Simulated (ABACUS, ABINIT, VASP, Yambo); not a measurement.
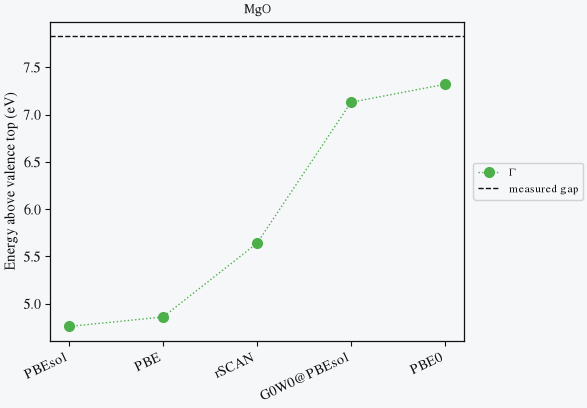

Lowest conduction level at Γ, counted from the valence-band top at Γ, by several methods on one cell of rocksalt MgO, space group Fm-3m (No. 225), 2 atoms in the primitive cell; cubic a = 4.194 Å. All runs are without spin-orbit coupling and carry no moments. The cell is at 7 GPa in PBE. The dashed line is the measured gap, 7.83 eV (arXiv:0908.1581).

```
     method  program  Γ (eV)
     PBEsol   ABINIT    4.76
        PBE   ABINIT    4.86
      rSCAN   ABACUS    5.64
G0W0@PBEsol    Yambo    7.13
       PBE0     VASP    7.32
```

> One method is left out: G0W0@PBE. Predict its row. It was run as: PBE, VASP PAW PBE potentials, release 64 (Mg_GW, O_GW), 6×6×6 k mesh, 500 eV cutoff, Gaussian smearing of 0.01 eV (VASP), G0W0 with GW iterations 1, cutoff of the response function 200 eV, frequency points 50 and empty bands 118.

It starts from PBE, whose row gives 4.86 eV at Γ in another program. G0W0@PBE gives 7.53 eV at Γ, which is +2.67 eV from PBE at Γ.

> How far does each method lie from the measured gap?

The misses are −3.07 eV for PBEsol, −2.97 eV for PBE, −2.19 eV for rSCAN, −0.70 eV for G0W0@PBEsol, −0.51 eV for PBE0 and −0.30 eV for G0W0@PBE. G0W0@PBE is closest on these settings. The measured value also holds zero-point and thermal shifts, which these runs lack.

> How do the methods rank at Γ?

From low to high: PBEsol 4.76, PBE 4.86, rSCAN 5.64, G0W0@PBEsol 7.13, PBE0 7.32, G0W0@PBE 7.53 eV.

Settings. PBEsol: JTH PAW PBE v2.0, 14×14×14 k mesh, 626 eV cutoff, Fermi-Dirac smearing of 0.05 eV (ABINIT 10.8.3 (patched build)). PBE: JTH PAW PBE v2.0, 14×14×14 k mesh, 626 eV cutoff, Fermi-Dirac smearing of 0.05 eV (ABINIT). rSCAN: SG15 ONCV 1.2 PBE, 7×7×7 k mesh, 1320 eV cutoff, Fermi-Dirac smearing of 0.05 eV (ABACUS 3.10.1). G0W0@PBEsol: PBEsol, PseudoDojo 0.4.1 SR PBEsol standard, 6×6×6 k mesh, 1143 eV cutoff, fixed occupations (Yambo 5.3.0), G0W0 with frequency dependence of W plasmon pole, bands in the response 158, bands in the self-energy 158, cutoff of the response matrix 15 Ry and cutoff of exchange and Vxc 84 Ry. PBE0: VASP PAW PBE potentials, release 64 (Mg, O), 8×8×8 k mesh, 520 eV cutoff, Gaussian smearing of 0.02 eV (VASP 6.6.1).

These are six of the 38 methods that were run on this cell. The runs come from different programs and meshes, which adds differences of its own. The cell is a database's computed one. LDA, GGA and most meta-GGA functionals understate gaps. PBEsol and PBE0: the PAW data sets were made with another functional. G0W0@PBEsol and G0W0@PBE: the k mesh is coarse, so the values aren't converged. rSCAN: the potentials were made for another functional. G0W0@PBE: bands, screening cutoff and mesh are small and nothing is extrapolated, so the quasiparticle values aren't converged. The GW runs differ in bands or cutoffs. The GW values are at finite bands, cutoffs and mesh, short of the basis limit.

Run times (inputs of 2 atoms): PBE single point in ABINIT, 32 s on one thread; PBEsol single point in ABINIT, 33 s on one thread. Each time covers all that its run computed. The hosts were shared with other jobs.
